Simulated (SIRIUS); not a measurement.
## A series of single points on SiC

System: SiC (2 atoms in the cell).
Method: Kohn-Sham DFT of a periodic cell, PBEsol, dojo-sr-pbesol-0.4.1-standard, no spin polarisation (SIRIUS 7.10.0).

The 7 runs differ only in the geometry, by an even scaling of the cell at fixed fractional positions. The structure derives from an entry of the Crystallography Open Database.

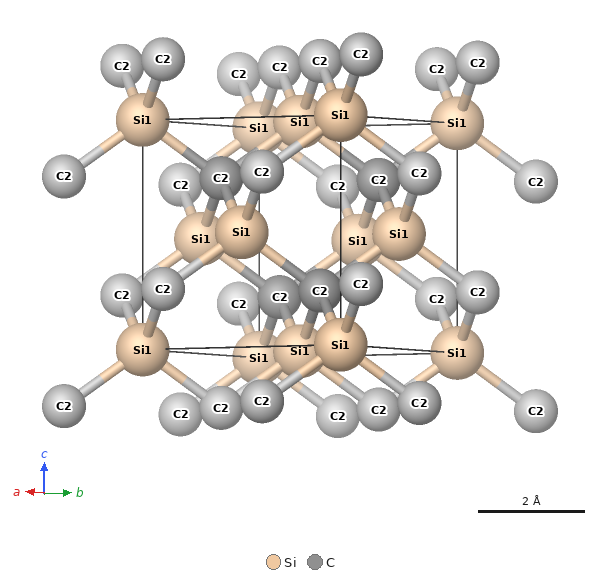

Figure 1. The structure of run 4 (ball-and-stick view of the cell 4 times as large as that of the calculation, set on its symmetry axes, seen at an oblique angle; neighbours outside the cell are drawn fainter; atoms are numbered from 1 in the order of the input).

### Input of run 4
```
{
  "control": {
    "processing_unit": "cpu",
    "verbosity": 2,
    "num_bands_to_print": 10,
    "print_forces": true,
    "print_stress": true
  },
  "parameters": {
    "electronic_structure_method": "pseudopotential",
    "xc_functionals": ["XC_GGA_X_PBE_SOL", "XC_GGA_C_PBE_SOL"],
    "gk_cutoff": 9.1,
    "pw_cutoff": 18.2,
    "ngridk": [10, 10, 10],
    "shiftk": [0, 0, 0],
    "smearing": "fermi_dirac",
    "smearing_width": 0.0018374661,
    "num_bands": 10,
    "num_mag_dims": 0,
    "num_dft_iter": 100,
    "energy_tol": 1e-08,
    "density_tol": 1e-06
  },
  "iterative_solver": {
    "type": "davidson",
    "min_tolerance": 1e-09,
    "tolerance_scale": [0.1, 0.25]
  },
  "mixer": {
    "type": "anderson",
    "beta": 0.7,
    "max_history": 8
  },
  "settings": {
    "tol_ne": 1e-10,
    "pseudo_grid_cutoff": 6.5
  },
  "unit_cell": {
    "lattice_vectors": [
      [0.0, 0.707106781187, 0.707106781187],
      [0.707106781187, 0.0, 0.707106781187],
      [0.707106781187, 0.707106781187, 0.0]
    ],
    "lattice_vectors_scale": 5.8233258895,
    "atom_coordinate_units": "lattice",
    "atom_types": ["Si", "C"],
    "atom_files": {
      "C": "C.json",
      "Si": "Si.json"
    },
    "atoms": {
      "Si": [
        [0.0, 0.0, 0.0]
      ],
      "C": [
        [0.75, 0.75, 0.75]
      ]
    }
  }
}
```

Command:
```bash
upf_to_json C.upf
upf_to_json Si.upf
OMP_NUM_THREADS=1 sirius.scf --input=sirius.json --output=out.json --task=0
```

Lattice vectors (Å) and fractional positions of run 4:
```
   0.000000    2.179000    2.179000
   2.179000    0.000000    2.179000
   2.179000    2.179000    0.000000
Si  0.000000  0.000000  0.000000
C   0.750000  0.750000  0.750000
```

Run 3 has the same physical settings and fractional positions; its lattice vectors (Å) are:
```
   0.000000    2.164375    2.164375
   2.164375    0.000000    2.164375
   2.164375    2.164375    0.000000
```

### Results, with one run withheld

```csv
run,volume per atom (Å³),"free energy per atom, from the lowest run given (meV)",pressure (GPa),gap on the mesh (eV)
1,9.725,28.03,15.22,1.18
2,9.932,11.98,9.60,1.20
3,10.139,?,?,?
4,10.346,0.00,−0.13,1.24
5,10.553,2.85,−4.33,1.26
6,10.760,10.86,−8.13,1.27
7,10.967,23.57,−11.59,1.29
```

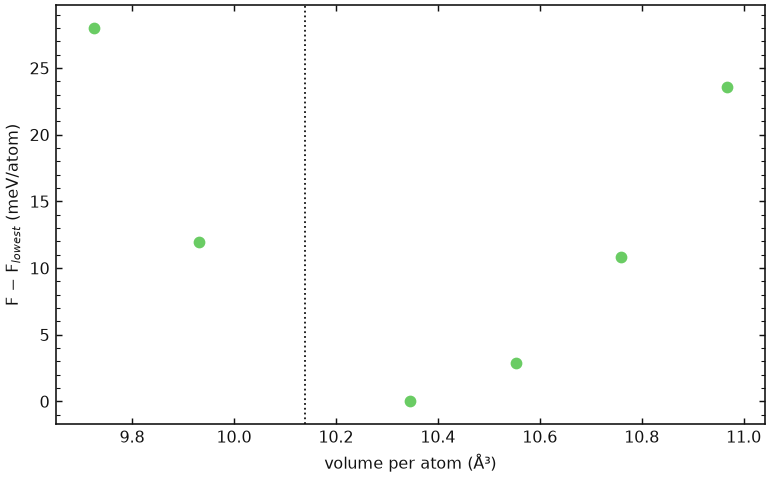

Figure 2. Free energy per atom of the runs given; the dotted line marks run 3.

Estimate the energy of run 3 from the others.

A cubic polynomial in V^(−2/3) (the Birch–Murnaghan form), fitted to the 6 runs given, misses them by under 0.01 meV per atom. With x = V^(−2/3) − 0.21036 Å⁻², it reads F = 0.033036 − 214.46 x + 3.6082e+05 x² − 1.2692e+05 x³ (meV per atom). At run 3 it gives 2.85 meV per atom, and the run itself gives 2.85. The slope of the fit gives a pressure −dF/dV of 4.56 GPa there, and the run prints 4.50 GPa. The two needn't agree exactly: the fit is approximate, and the printed stress is taken on a finite basis. The fit has its minimum at 10.343 Å³ per atom, where V d²F/dV² gives 220 GPa: the bulk modulus at this level, since symmetry fixes the shape and the positions. The gap on the mesh goes, without turning, from 1.18 eV in run 1 to 1.29 eV in run 7; run 3 has 1.22 eV. These are gaps of this functional on this mesh, which can miss the band edges; they aren't the measured gap.

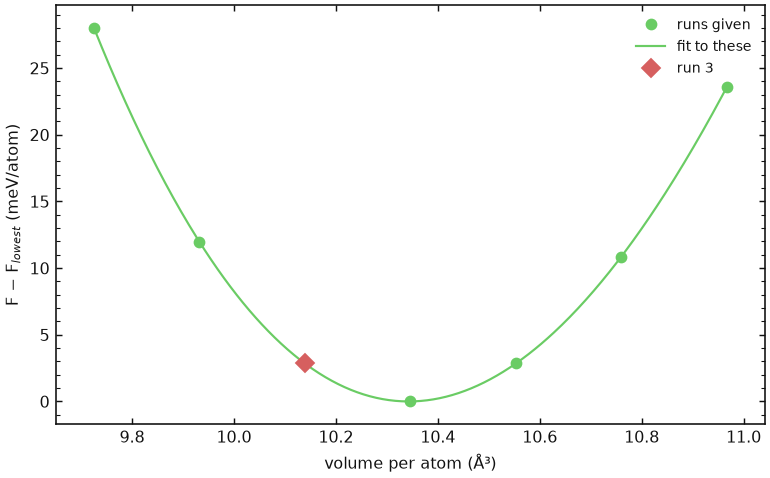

Figure 3. The fit and the withheld run.

### Some lines of the output (run 3)
```
[...]
[find] Total energy                   :     -10.25590714 (Ha),     -20.51181427 (Ry)
[find] Free energy (E-TS)             :     -10.25590714 (Ha),     -20.51181428 (Ry)
[find] band gap (eV)                  :       1.22234817
[find] Efermi                         :       0.37946817
[find] Total energy                   :     -10.25590715 (Ha),     -20.51181430 (Ry)
[find] Free energy (E-TS)             :     -10.25590715 (Ha),     -20.51181430 (Ry)
[find] band gap (eV)                  :       1.22232704
[find] Efermi                         :       0.37946936
[find] Free energy (E-TS)             :     -10.25590715 (Ha),     -20.51181431 (Ry)
[find] band gap (eV)                  :       1.22231278
[find] Efermi                         :       0.37946977
[find] band gap (eV)                  :       1.22229693
[find] Efermi                         :       0.37947006
[find] band gap (eV)                  :       1.22229927
```

Cost: 7 timed runs behind this (PBEsol single point; inputs of 2 atoms) took 19 to 24 s of wall time each (median 19 s), on one thread of Arm Neoverse V1. The hosts were shared with other jobs, which can slow a run.
